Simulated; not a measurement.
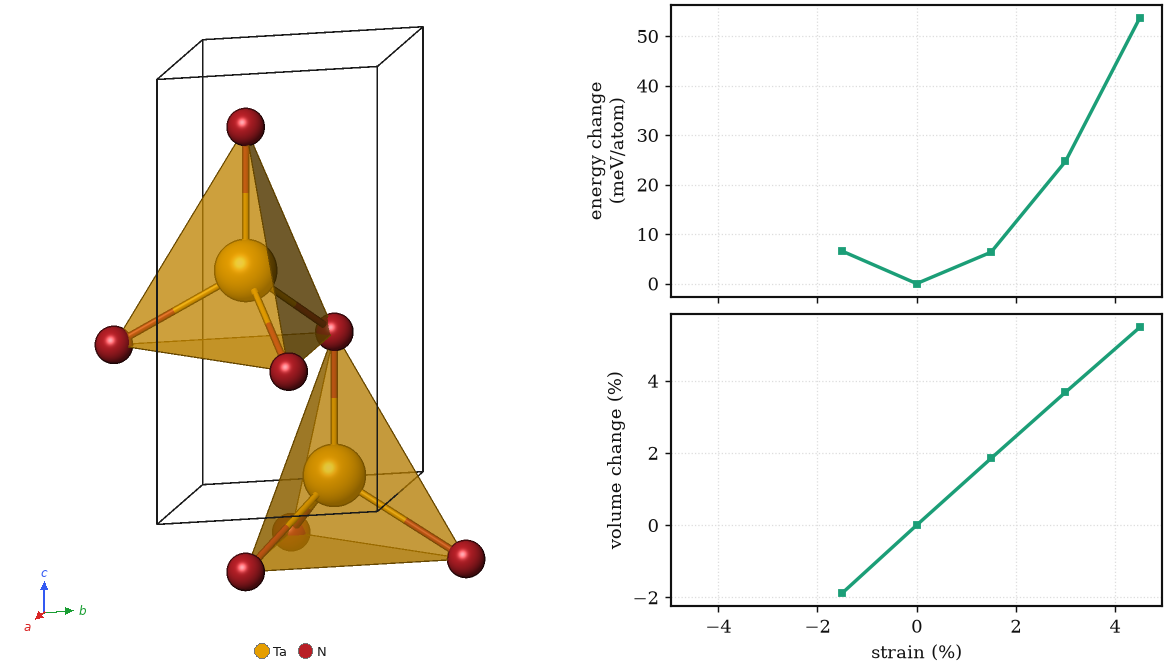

The plot gives the computed energy change and volume change against strain for TaN, space group P6_3mc (No. 186). The cell is drawn beside the plot.

Cell as given: a = 3.134 Å, b = 3.134 Å, c = 6.087 Å, α = 90.00°, β = 90.00°, γ = 120.00°; 4 atoms.

How it was computed, with an electronic-structure code: energy, stress and cell of a relaxed crystal along a series of strains, atoms and what the cell freedom names relaxed within the symmetry; plane waves with PAW datasets, Γ-centred k mesh; energies extrapolated to zero smearing. Level: r2SCAN, no spin polarisation.

- wave cutoff: 500 eV
- k mesh: 18×18×10
- occupations: Gaussian
- smearing width: 0.1 eV
- strain kind: biaxial in the ab plane
- cell freedom: length and tilt of c free

The points at strain −4.5 % and −3.0 % are left out of the plot. What values does the calculation give there?

```tsv
strain (%)	energy change (meV/atom)	volume change (%)
-4.5	65.85	-5.86
-3.0	27.84	-3.84
```

Keep in mind: the gap is small or closes, and spin-orbit coupling could change it.

Wall times with 4 atoms in the input: r2SCAN single point, 13 s; r2SCAN cell relaxation (6 runs), 75 s to 1.7 min each. They ran on one thread of AMD EPYC 9R45 (Zen 5). This isn't a like-for-like benchmark. The hosts were shared, and the program was a development build.
